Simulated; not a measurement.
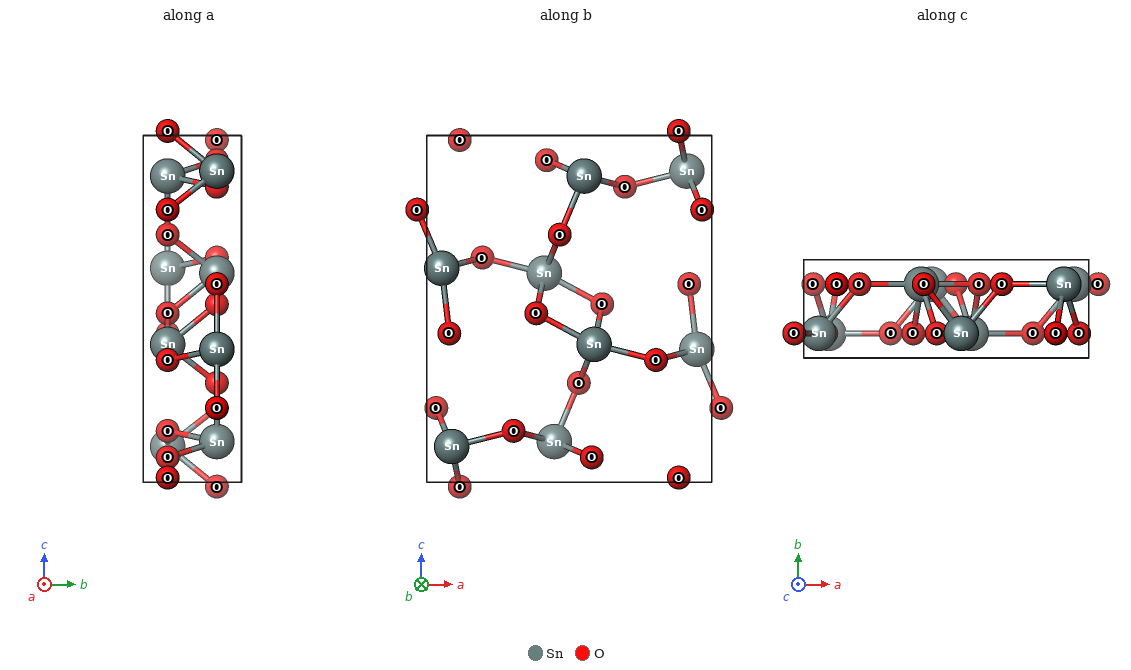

The figure gives a ball-and-stick picture of the atoms, viewed along the a axis, along the b axis and along the c axis. The conventional unit cell is outlined; an atom on or near a face, edge or corner is repeated at each equivalent position.

The box has a = 9.335 Å, b = 3.225 Å, c = 11.354 Å, α = 90.00°, β = 90.00°, γ = 90.00°.

Question: Formula?

Answer: SnO2. The cell holds 8 Sn, 16 O, counting shared atoms by their share.

Question: Does the bonding give isolated units, chains, sheets or a framework?

Answer: The bonds build a three-dimensional framework.

The initial geometry was a structure listed in the Materials Project. Earlier steps of the study may have refined or changed the cell and positions. A calculation with the program used it as input.

At this level of theory the cell isn't at rest (stretched, at -7 GPa), so its distances can differ from those at equilibrium, the more so the softer the solid.

The run behind this (24 atoms in its input) took 86 s of wall time on one thread of Intel Xeon Platinum 8488C (Sapphire Rapids), with a peak memory of 1.6 GiB. The host was shared, so the time is rough. The program was a development build.
